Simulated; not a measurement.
**Single-point calculation, with input and output: Si4C5 (part 2 of 2)**

Si4C5 (slab, 9 atoms in the cell); DFT PBE, scalar-relativistic, plane waves, PAW, PAW set soft_1, spin-polarised; cutoff 420 eV, 9×6×1 k-mesh, Gaussian smearing of 0.05 eV, collinear spins. The structure derives from an entry of the Crystallography Open Database.

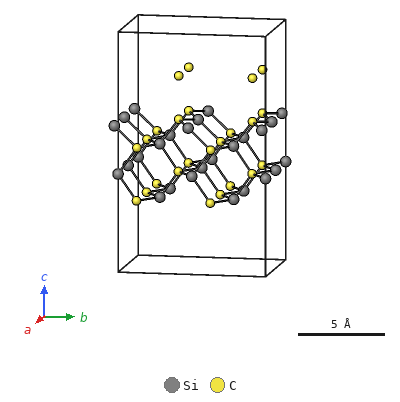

The input geometry (ball-and-stick view of the 2 × 2 repeat of the cell, with the vacuum cut short, seen slightly off an axis). An atom can appear more than once, as a periodic image.

Output, continued
```
Per-site moments (μB) at R_I (Å): [(0.03371436578172383, 0.7822475095102638), (-0.03657479392887908, 0.7822475095102638), (0.0005526360919118879, 0.7822475095102638), (-0.002239337703481506, 0.7822475095102638), (0.0035463456103680914, 0.7663383370834163), (-0.006989000704490957, 0.7596706802797493), (-0.0026198753731530348, 0.7362150157273594), (-0.0311812232201702, 0.7362150157273594), (1.2371997692349506, 1.0601249992041692)]
Free energy (F): -3787.167395 eV
Harris-Foulkes:  -3787.167395 eV  (|F-HF|=7.27e-10)
Internal energy: -3787.164771 eV  (E = F + TS)
E sigma→0 (E₀):  -3787.166083 eV
Entropy (-TS):   -0.002624 eV (-0.292 meV/atom)
Fermi energy:    -0.314741 eV
Dipole field:    D = -0.029262 V/Å  (p = -0.047444 e·Å, saw-weighted, corrected)
Work function:   Φ+ = 5.4584 eV   Φ− = 4.8254 eV
Levels:          The Fermi level and band energies are counted from a zero that moves with the ramp; work functions are not
--- Per-component energies (eV) ---
  E_band       = -241.163895
  E_kinetic    = 586.288743
  E_local      = -13552.872673  (includes V_loc(G=0)·N_el)
  E_nonlocal   = 208.779840
  E_hartree    = 6517.692310
  E_xc         = -457.317276
  E_vxc        = -475.805116  (∫ρ·V_xc dr)
  E_paw        = -2543.675759  (= ΣΔE_a)
  E_vpaw       = -42.144476  (= ΣTr[D̂ρ^β])
  E_aug_tail   = 0.000220  (compensation charges beyond the density's cutoff)
  E_efield     = 0.000694  (sawtooth field / dipole correction)
  E_vefield    = -0.794557  (∫n·V_field dr)
  E_ewald      = 5453.939131
  E_smearing   = -0.002624  (= −TS)
  E_closure    = 0.000000  (closes the sum)
  Σ components = -3787.167395   (vs F -3787.167395, Δ=0.00e0)
--- Forces (eV/Å), atoms counted from 1 ---
  atom   1  Si     0.00000000    -2.75256541     1.55135811
  atom   2  C      0.00000000     1.72820369    -0.21397578
  atom   3  Si     0.00000000     0.33165854    -1.39860940
  atom   4  C      0.00000000     0.60606665     0.29604340
  atom   5  Si     0.00000000    -0.21704636    -0.56180247
  atom   6  C      0.00000000    -0.23833918     0.18073238
  atom   7  Si     0.00000000     0.51742604     0.50317516
  atom   8  C      0.00000000     0.05123259     1.05681214
  atom   9  C      0.00000000    -0.02663384    -1.41373011
  max |Σ_I F_I| component: 3.43e-6 eV/Å
--- Band table (eV; the first three rows and the last of 40) ---
  k-point 0 ↑: bands = ["-16.4377", "-14.5155", "-12.4961", "-11.5197", "-9.7975", "-8.9465", "-7.5789", "-6.0786", "-5.7044", "-4.6855", "-4.6103", "-3.8619", "-3.3598", "-2.4596", "-2.3343", "-1.2741", "-1.2194", "-0.9928", "-0.1710", "0.4008", "0.7201", "0.9520", "2.1234", "3.0580", "3.9037", "4.6587", "5.0798", "5.2741"]
  k-point 1 ↑: bands = ["-16.2657", "-14.3812", "-12.8245", "-11.9912", "-9.8060", "-8.4143", "-8.0328", "-6.2654", "-5.0047", "-4.5659", "-4.5356", "-3.8751", "-3.3079", "-2.4539", "-2.2320", "-1.4305", "-1.3397", "-1.1486", "-0.0986", "0.4807", "0.7235", "1.1461", "2.0404", "3.2681", "4.0947", "4.7886", "5.0329", "5.1280"]
  k-point 2 ↑: bands = ["-15.7596", "-14.0515", "-13.7962", "-12.5058", "-9.8089", "-8.6020", "-7.8052", "-6.4003", "-4.7213", "-4.2377", "-3.9332", "-3.4600", "-3.2552", "-2.7360", "-2.1994", "-1.7230", "-1.4642", "-1.0695", "-0.0166", "0.2795", "0.7307", "1.4777", "2.2178", "3.7901", "4.3964", "4.7910", "4.9676", "5.5983"]
  k-point 19 ↓: bands = ["-13.1920", "-13.0822", "-12.0137", "-11.0762", "-9.9072", "-9.3060", "-8.4028", "-7.8937", "-6.8373", "-5.7573", "-5.5539", "-4.7908", "-4.4361", "-3.3567", "-3.2122", "-1.9169", "-0.9988", "-0.1713", "0.1931", "0.9363", "1.6552", "1.9684", "3.8243", "4.4989", "4.8393", "5.2497", "5.3628", "5.6857"]
--- Löwdin populations: 9 sites ---
  site symbol       q [e]    m [muB]
     0     Si      3.0841     0.1776
     1      C      4.8449    -0.0746
     2     Si      3.0032     0.0045
     3      C      4.8992    -0.0071
     4     Si      2.9795     0.0117
     5      C      4.9285    -0.0120
     6     Si      2.9165    -0.0123
     7      C      4.8427    -0.0692
     8      C      4.0754     1.6567
  spilling = 0.011829 (of n_electrons = 36.000000)
```

File populations.tsv
```
# site	symbol	l	j	q_up	q_dn
# orbitals = lowdin
# n_electrons = 36.000000
# spilling = 0.011829
0	Si	0_3S	-	0.573077	0.536844
0	Si	1_3P	-	1.057809	0.916410
1	C	0_2S	-	0.628204	0.632042
1	C	1_2P	-	1.756956	1.827718
2	Si	0_3S	-	0.483949	0.482531
2	Si	1_3P	-	1.019895	1.016843
3	C	0_2S	-	0.594963	0.594722
3	C	1_2P	-	1.851113	1.858412
4	Si	0_3S	-	0.476692	0.472451
4	Si	1_3P	-	1.018949	1.011444
5	C	0_2S	-	0.582566	0.585975
5	C	1_2P	-	1.875728	1.884274
6	Si	0_3S	-	0.493047	0.493792
6	Si	1_3P	-	0.959049	0.970652
7	C	0_2S	-	0.588118	0.597165
7	C	1_2P	-	1.798628	1.858786
8	C	0_2S	-	0.990289	0.977300
8	C	1_2P	-	1.875741	0.232036
```

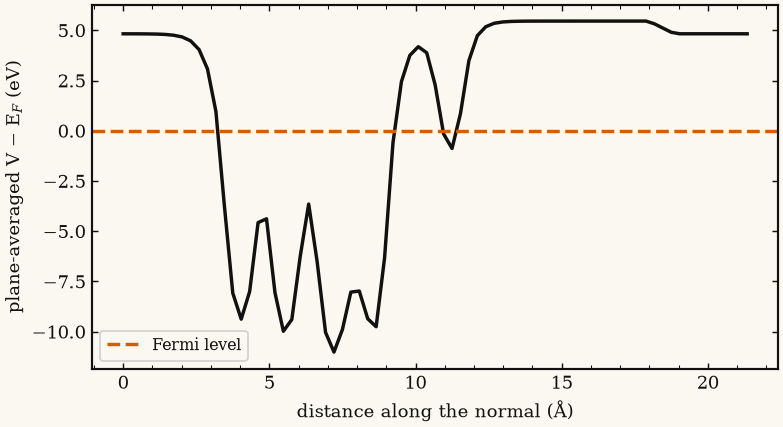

Plane average of the electrostatic potential energy of an electron across the cell, from the Fermi level. The vacuum level lies 5.46 eV above the Fermi level on the upper side and 4.83 eV on the lower.

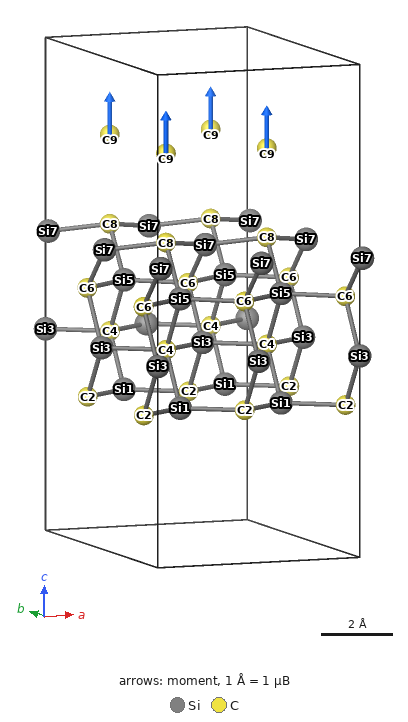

Magnetic moments of the sites as blue arrows (ball-and-stick view of the 2 × 2 repeat of the cell, with the vacuum cut short, seen slightly off an axis; atoms are numbered from 1 in the order of the input); small moments hardly show. The run is collinear, so the axis drawn is arbitrary. Site moments: C9 (1.24 μB). They are counted near the atoms and needn't add up to the moment of the cell.

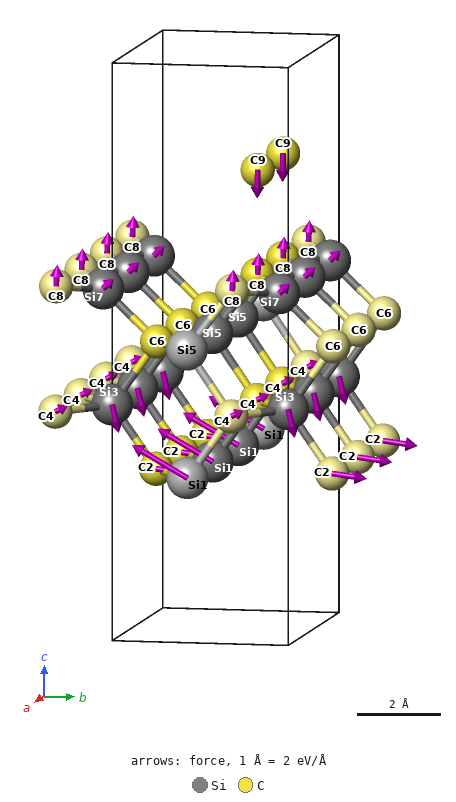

Forces on the atoms as pink arrows (ball-and-stick view of the 2 × 1 repeat of the cell, with the vacuum cut short, seen slightly off an axis; neighbours outside the cell are drawn fainter; atoms are numbered from 1 in the order of the input). The largest act on Si1 (3.16 eV/Å); C2 (1.74 eV/Å); Si3 (1.44 eV/Å); C9 (1.41 eV/Å), among others. The geometry is not a stationary point of this energy.

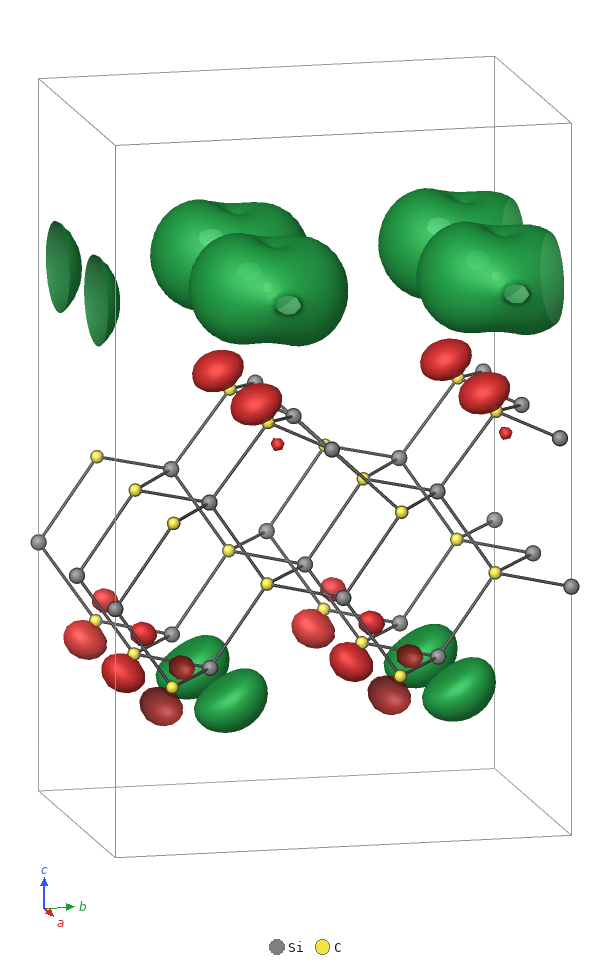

Isosurfaces of the magnetisation density (up minus down) at +0.03 (green) and −0.03 e/Å³ (red), seen slightly off an axis. Sticks mark near contacts. The largest spin moments sit on C: +1.2 μB in one cell of 9 atoms. The cell of the calculation (9 atoms) carries 1.7 μB net. The plotted fields are those of the smooth pseudo-waves, so they aren't physical inside the PAW spheres.

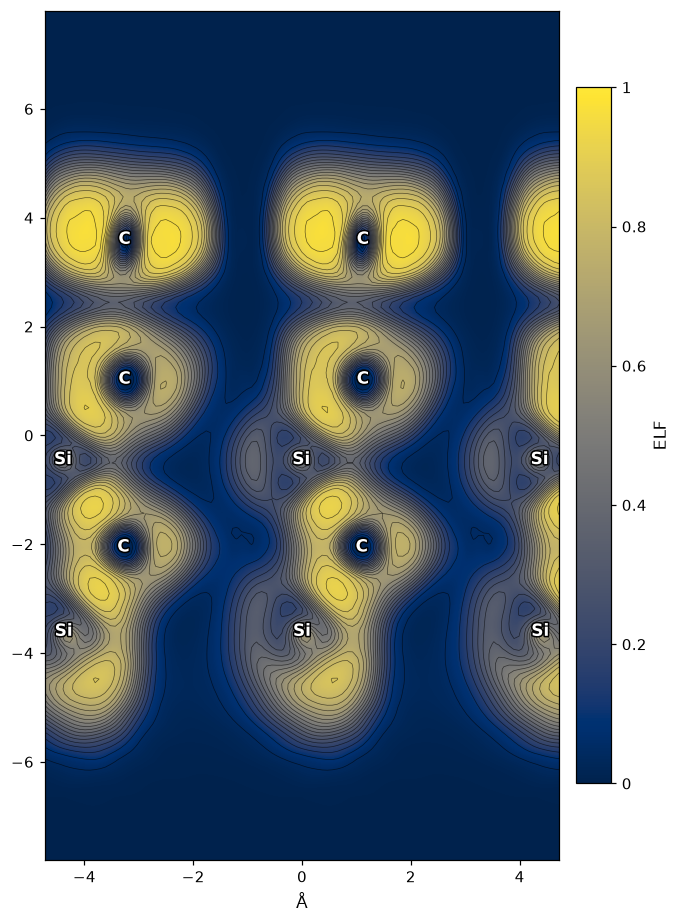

Electron localisation function on the (100) plane of the calculation cell, a cut from vacuum to vacuum. Si–C (1.86 Å): the ELF peaks at about 0.90 between the atoms, which marks a shared electron pair.

The run was set up as follows.

Input file
```yaml
crystal:
  lattice:
    - [3.0967389913, 0.0, 0.0]
    - [0.0, 4.3794502806, 0.0]
    - [0.0, 0.0, 21.633207668]
  atoms:
    - { symbol: Si, position: [0.5, 0.5, 0.18490092] }
    - { symbol: C, position: [0.0, 0.25, 0.18490092] }
    - { symbol: Si, position: [0.0, 0.0, 0.2564746561] }
    - { symbol: C, position: [0.5, 0.75, 0.2564746561] }
    - { symbol: Si, position: [0.5, 0.4971399428, 0.3308417698] }
    - { symbol: C, position: [0.0, 0.2559422956, 0.3296079144] }
    - { symbol: Si, position: [0.0, 0.9498901322, 0.3879886411] }
    - { symbol: C, position: [0.5, 0.754737722, 0.3990720101] }
    - { symbol: C, position: [0.5, 0.754737722, 0.5178708511], spin: 2.0 }
basis:
  ecutwfc: 420
kpoints:
  mp_grid: { grid: [9, 6, 1] }
hamiltonian:
  xc: pbe
  pseudopotentials: { kind: paw, paw: { folder: soft_1 } }
scf:
  occupations: { method: gaussian, width: 0.05 }
output:
  forces: true
  eigenvalues: true
  populations: true
  write_density: true
  write_potential: true
  elf: true
  volumetric_format: npy
magnetization:
  spin_polarized: true
efield:
  axis: 3
  dipole_correction: true
  ramp_width: 0.04
```

Launched with:
```bash
dft run input.yaml --threads 1 --pin off --max-ram 3072MiB --backend cpu --events-out ev --progress --plain --runs-dir out
```

Summary

| quantity | value |
| --- | --- |
| outcome | converged |
| electrons treated | 36 |
| free energy | −3787.1674 eV |
| work function, top face | 5.46 eV |
| work function, bottom face | 4.83 eV |
| Fermi energy | −0.315 eV |
| gap on the k-point mesh | none (metallic) |
| net moment of the cell | 1.68 μB |
| integrated absolute moment | 2.01 μB |
| work function (upper face) | 5.46 eV |
| largest force (length of the vector) | 3.160 eV/Å |
| hardware | 1 thread of Arm Neoverse V1, 24 GiB of memory available, shared host |
| wall time | 1.7 min |
| peak memory | 0.56 GiB |

Remarks

Warnings of the run: the exchange-correlation potential is rough where the density is thin.
